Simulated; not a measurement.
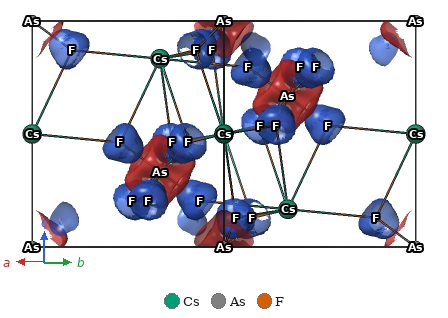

CsAsF6. Deformation density (self-consistent density less superposed neutral spherical atoms): blue surfaces at +0.08 and red ones at −0.08 e/Å³, in the conventional cell seen along [110] (the regions close to the nuclei are left out). Cores are masked to 1.0 Å (Cs), 0.8 Å (As) and 0.6 Å (F).

Space group R-3; not relaxed (largest force 0.5 eV/Å); the calculation finds a residual pressure of about 4 GPa at this fixed cell. The cell comes from a database of computed structures, not from a measurement.

The calculation used an electronic-structure code, DFT PBE, scalar-relativistic, plane waves, PAW.

Core electrons are frozen (PAW), so the fields are smoothed inside the atomic spheres.

The calculation's input:

```
crystal:
  lattice:
    - [3.8558598264, 2.2261817087, 2.6220498946]
    - [-3.8558598264, 2.2261817087, 2.6220498946]
    - [0.0, -4.4523634175, 2.6220498946]
  atoms:
    - { symbol: Cs, position: [0.5, 0.5, 0.5] }
    - { symbol: As, position: [0.0, 0.0, 0.0] }
    - { symbol: F, position: [0.18959736, 0.2754783, 0.92234457] }
    - { symbol: F, position: [0.2754783, 0.92234457, 0.18959736] }
    - { symbol: F, position: [0.07765543, 0.81040264, 0.7245217] }
    - { symbol: F, position: [0.7245217, 0.07765543, 0.81040264] }
    - { symbol: F, position: [0.81040264, 0.7245217, 0.07765543] }
    - { symbol: F, position: [0.92234457, 0.18959736, 0.2754783] }
basis:
  ecutwfc: 420
  fft_grid_basis: typed
kpoints:
  mp_grid: { grid: [6, 6, 6] }
hamiltonian:
  xc: pbe
  pseudopotentials: { kind: paw }
scf:
  occupations: { method: gaussian, width: 0.05 }
output:
  forces: true
  stress: true
  eigenvalues: true
  bader: true
  write_density: true
  volumetric_format: npy
  elf: true
```

Run with:

```sh
dft run input.yaml --threads 1 --pin off --max-ram 3072MiB --backend cpu --events-out ev --progress --plain --runs-dir out
```

The picture shows the conventional cell (a = 7.71 Å, b = 7.71 Å, c = 7.87 Å, α = 90.00°, β = 90.00°, γ = 120.00°).

Question: Where does charge go when the atoms form this crystal?

Answer: As–F (1.75 Å): Δρ is +0.08 e/Å³ at the midpoint, with a peak of 0.26 e/Å³ 0.7 Å from F: bond charge of a polar bond.
- Cs–F (3.10 Å): Δρ is −0.005 e/Å³ at the midpoint, so little or no bond charge builds up halfway.
- Over the whole cell, outside the masked cores, the largest gain, 0.26 e/Å³, lies 0.7 Å from a fluorine nucleus and 1.1 Å from an arsenic one, and the largest loss lies at the edge of the masked core of As.
- In all about 0.22 e an atom is rearranged against the free atoms.
- Bader charges: Cs +0.96, As +3.13 and F −0.68 e.

Question: Metal or insulator at this level?

Answer: It is gapped, with a Kohn–Sham gap of 5.8 eV on the k-point mesh.

Run time: 55 s on 1 thread of Arm Neoverse V2, with other jobs on the host, peak memory 0.47 GiB.
